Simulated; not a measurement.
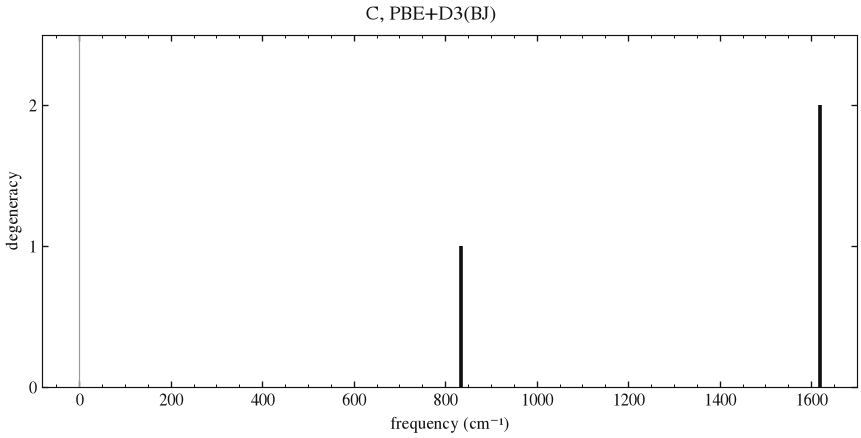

How it was computed, with an electronic-structure code: harmonic phonon frequencies at the zone centre with atoms at rest in the given cell, without the long-range term of polar modes, the three translations left out, imaginary frequencies are negative; plane waves with PAW datasets, Γ-centred k mesh. Level: PBE with D3(BJ), no spin polarisation.

- wave cutoff: 420 eV
- k mesh: 18×18×18
- occupations: fixed
- pressure: 18 GPa
- phonon method: linear response

Starting cell:
```cif
data_structure
_symmetry_space_group_name_H-M 'P 1'
_symmetry_Int_Tables_number 1
_cell_length_a 2.4378
_cell_length_b 2.4378
_cell_length_c 3.1454
_cell_angle_alpha 112.800
_cell_angle_beta 112.800
_cell_angle_gamma 60.000
_cell_volume 14.48
loop_
_atom_site_label
_atom_site_type_symbol
_atom_site_fract_x
_atom_site_fract_y
_atom_site_fract_z
_atom_site_occupancy
C1 C 0.83379 0.83379 0.00137 1
C2 C 0.16621 0.16621 0.99863 1
```

Figure. Zone-centre optical phonon frequencies (the three acoustic modes are left out) for C, space group R-3m (No. 166).

No frequency is imaginary, so the structure is stable to these displacements (zone-boundary modes weren't tested here). The highest mode lies at 1618.9 cm⁻¹. The optical modes lie at 835.0, 1618.9 (×2) cm⁻¹.

Keep in mind: a crossing between the sampled k points may be missed; gap may have closed between mesh points.

Input file:
```
crystal:
  lattice:
    - [2.1111326432, -1.218882686, -0.0119987187]
    - [2.1111326432, 1.218882686, -0.0119987187]
    - [-1.391434321, 0.0, 2.8209335862]
  atoms:
    - { symbol: C, position: [0.8337901988, 0.8337901988, 0.0013705964] }
    - { symbol: C, position: [0.1662098012, 0.1662098012, 0.9986294036] }
basis:
  ecutwfc: 420
kpoints:
  mp_grid: { grid: [18, 18, 18] }
hamiltonian:
  xc: pbe
  dispersion: d3bj
scf:
  occupations: { method: fixed }
output:
  eigenvalues: true
phonons:
  method: dfpt
  eigenvectors: true
```

Run as:
```bash
dft run input.yaml --threads 1 --pin off --max-ram 3072MiB --backend cpu --events-out ev --progress --plain --runs-dir out
```

Cost: a run of the PBE+D3(BJ) phonon calculation behind this took 48 s of wall time on one thread of Intel Xeon Platinum 8259CL (Skylake/Cascade Lake), with a peak memory of 0.85 GiB. The host was shared, and the program was a development build.
